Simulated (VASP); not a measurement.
## A series of single points on VS

System: VS (4 atoms in the cell).
Method: Kohn-Sham DFT of a periodic cell, PBE, VASP PAW PBE potentials, recommended, spin-polarised (VASP 6.6.1).

The 7 runs differ only in the geometry, by an even scaling of the cell at fixed fractional positions. The structure derives from an entry of the Crystallography Open Database.

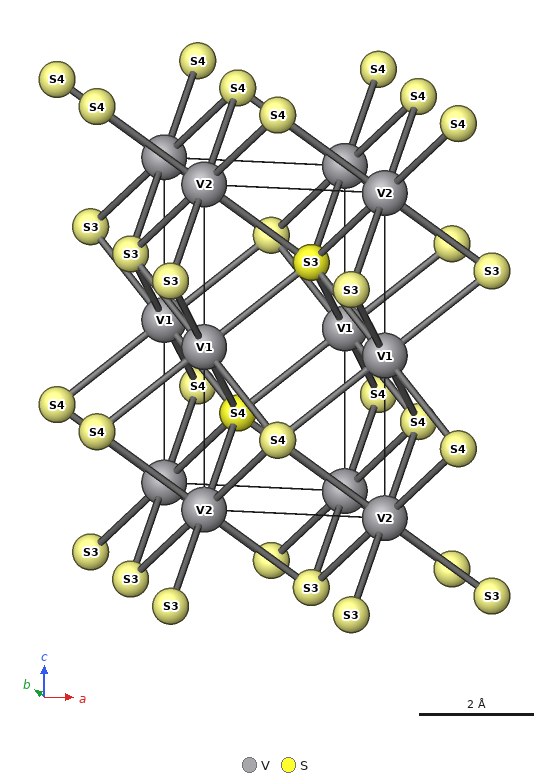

Figure 1. The structure of run 4 (ball-and-stick view of the cell of the calculation, seen slightly off an axis; neighbours outside the cell are drawn fainter; atoms are numbered from 1 in the order of the input).

## INCAR of run 4
```
SYSTEM = VS
ALGO     = Normal         ! electronic algorithm
EDIFF    = 1E-7           ! SCF threshold, eV
ENCUT    = 520            ! plane-wave cutoff, eV
GGA      = PE             ! functional
ISIF     = 2              ! what is computed and relaxed
ISMEAR   = -1             ! smearing method
ISPIN    = 2              ! spin polarisation
LASPH    = .TRUE.         ! aspherical terms in the spheres
LCHARG   = .TRUE.         ! write CHGCAR
LELF     = .TRUE.         ! ELF
LMAXMIX  = 4              ! l up to which the mixer works
LORBIT   = 11             ! projections on sites
LREAL    = .FALSE.        ! projectors in reciprocal space
LVHAR    = .TRUE.       
LWAVE    = .FALSE.        ! write WAVECAR
MAGMOM   = 2 2 0 0        ! initial moments
NBANDS   = 31             ! bands
NELM     = 100            ! most SCF steps
PREC     = Accurate       ! precision mode
SIGMA    = 0.05           ! smearing width, eV
```

## KPOINTS of run 4
```
k-points
0
G
  9 9 5
  0 0 0
```

## POSCAR of run 4
```
VS
1.0
    3.3400000000      0.0000000000      0.0000000000
   -1.6700000000      2.8925248486      0.0000000000
    0.0000000000      0.0000000000      5.7850000000
V S
2 2
Direct
    0.0000000000      0.0000000000      0.5000000000
    0.0000000000      0.0000000000      0.0000000000
    0.6666666667      0.3333333333      0.7500000000
    0.3333333333      0.6666666667      0.2500000000
```

Command:
```bash
cat potpaw_PBE.64/V_sv/POTCAR potpaw_PBE.64/S/POTCAR > POTCAR
mpirun -np 1 vasp_std > vasp.out
```

Run 3 has the same physical settings and fractional positions; its lattice vectors (Å) are:
```
   3.317583    0.000000    0.000000
  -1.658792    2.873111    0.000000
   0.000000    0.000000    5.746173
```

## Results, with one run withheld

```csv
run,volume per atom (Å³),"free energy per atom, from the lowest run given (meV)",pressure (GPa)
1,13.134,8.25,6.58
2,13.413,0.00,2.79
3,13.693,?,?
4,13.972,1.59,−3.60
5,14.252,10.15,−6.29
6,14.531,23.15,−8.71
7,14.811,40.13,−10.85
```

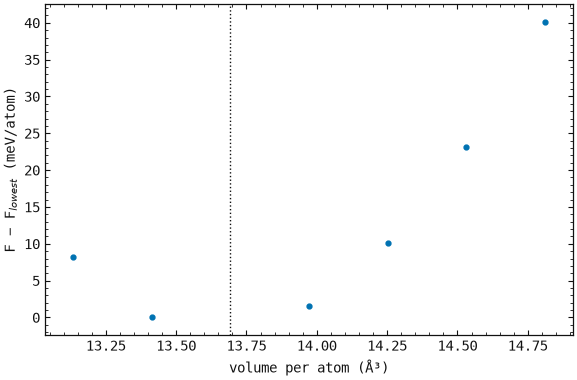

Figure 2. Free energy per atom of the runs given; the dotted line marks run 3.

Fit the runs given and predict run 3.

A cubic polynomial in V^(−2/3) (the Birch–Murnaghan form), fitted to the 6 runs given, misses them by at most 0.01 meV per atom. With x = V^(−2/3) − 0.17217 Å⁻², it reads F = 2.1757 − 2890.9 x + 4.8935e+05 x² + 8.7537e+05 x³ (meV per atom). At run 3 it gives −2.00 meV per atom, and the run itself gives −1.99. The slope of the fit gives a pressure −dF/dV of −0.52 GPa there, and the run prints −0.59 GPa. The two needn't agree exactly: the fit is approximate, and the printed stress carries an error of its own. The fit has its minimum at 13.648 Å³ per atom, where V d²F/dV² gives 159 GPa. Cell shape and fractional positions are held, so this is the stiffness under even scaling; the relaxed bulk modulus wasn't computed.

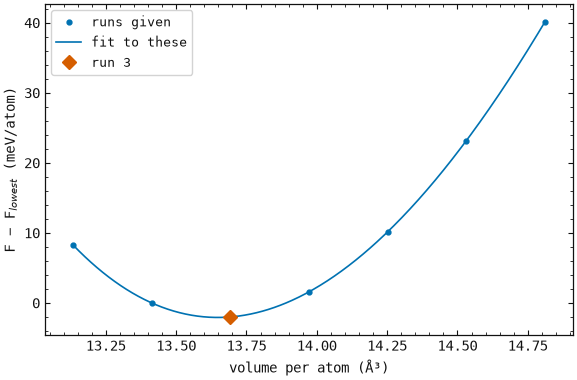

Figure 3. The fit and the withheld run.

## OSZICAR and lines of OUTCAR (run 3)
```
N       E                     dE             d eps       ncg     rms          rms(c)
DAV:   1     0.426437191540E+03    0.42644E+03   -0.20184E+04  4528   0.131E+03
DAV:   2    -0.910752554935E+01   -0.43554E+03   -0.41868E+03  4688   0.415E+02
DAV:   3    -0.316990437375E+02   -0.22592E+02   -0.22138E+02  5260   0.975E+01
DAV:   4    -0.320945133057E+02   -0.39547E+00   -0.39433E+00  5226   0.130E+01
DAV:   5    -0.321013497560E+02   -0.68365E-02   -0.68339E-02  5254   0.172E+00    0.310E+01
DAV:   6    -0.298246078341E+02    0.22767E+01   -0.18578E+01  5234   0.364E+01    0.956E+00
DAV:   7    -0.296048038884E+02    0.21980E+00   -0.44471E+00  4815   0.191E+01    0.941E+00
DAV:   8    -0.295361008804E+02    0.68703E-01   -0.35350E-01  5158   0.477E+00    0.195E+00
DAV:   9    -0.295476692544E+02   -0.11568E-01   -0.26039E-02  5205   0.105E+00    0.726E-01
DAV:  10    -0.295491101990E+02   -0.14409E-02   -0.33706E-03  5136   0.436E-01    0.542E-01
DAV:  11    -0.295515905308E+02   -0.24803E-02   -0.28135E-03  4971   0.287E-01    0.293E-01
DAV:  12    -0.295527111614E+02   -0.11206E-02   -0.10162E-03  5686   0.168E-01    0.138E-01
DAV:  13    -0.295530124937E+02   -0.30133E-03   -0.19666E-04  5124   0.693E-02    0.106E-01
DAV:  14    -0.295534312380E+02   -0.41874E-03   -0.74269E-04  5138   0.144E-01    0.687E-02
DAV:  15    -0.295534672913E+02   -0.36053E-04   -0.82926E-05  5451   0.470E-02    0.247E-02
DAV:  16    -0.295534777573E+02   -0.10466E-04   -0.17383E-05  5246   0.252E-02    0.787E-03
DAV:  17    -0.295534783670E+02   -0.60973E-06   -0.20523E-06  4771   0.806E-03    0.511E-03
DAV:  18    -0.295534790626E+02   -0.69557E-06   -0.17726E-06  5042   0.786E-03    0.130E-03
DAV:  19    -0.295534790387E+02    0.23880E-07   -0.13856E-07  3364   0.235E-03
   1 F= -.29553479E+02 E0= -.29536174E+02  d E =-.346110E-01  mag=     0.0001
[... from OUTCAR:]
  free energy    TOTEN  =       -29.55347904 eV
  energy without entropy =      -29.51886805  energy(sigma->0) =      -29.53617354
 E-fermi :  10.5821     XC(G=0): -12.1422     alpha+bet :-16.6656
  free  energy   TOTEN  =       -29.5534790387 eV
  energy  without entropy=      -29.5188680496  energy(sigma->0) =      -29.53617354
```

Wall-clock times with 4 atoms in the input: PBE equation of state (6 runs), 2 to 4.3 min each; PBE single point, 3.2 min. They ran on one MPI rank of Intel Xeon Platinum 8488C (Sapphire Rapids). Each time covers all that its run computed. The hosts were shared, so the times are rough.
